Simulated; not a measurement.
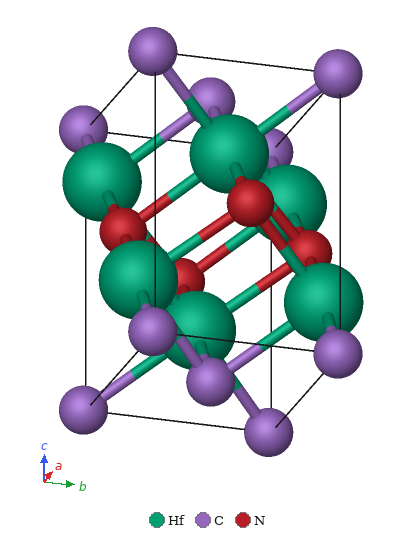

A ball-and-stick rendering, viewed from a general direction. The conventional unit cell is drawn as a box.

Cell parameters: a = 5.84 Å, b = 3.22 Å, c = 5.71 Å, α = 90.00°, β = 109.53°, γ = 90.00°.

The composition is Hf2CN.

> Which Bravais lattice does it have?

Base-centred monoclinic.

> Determine the space group.

C2 (No. 5), with Hf on 4c, C on 2a and N on 2b.

> What extended units do the bonds make?

The bonds build a three-dimensional framework.

It goes back to a structure listed in the Materials Project. The cell was then strained or its atoms displaced on purpose. It was set up as input for a calculation with the program.

Cost: the PBE single point behind this (4 atoms in its input) was stopped at its time limit after 3.4 min of wall time on one thread (processor not recorded). The program was a development build.
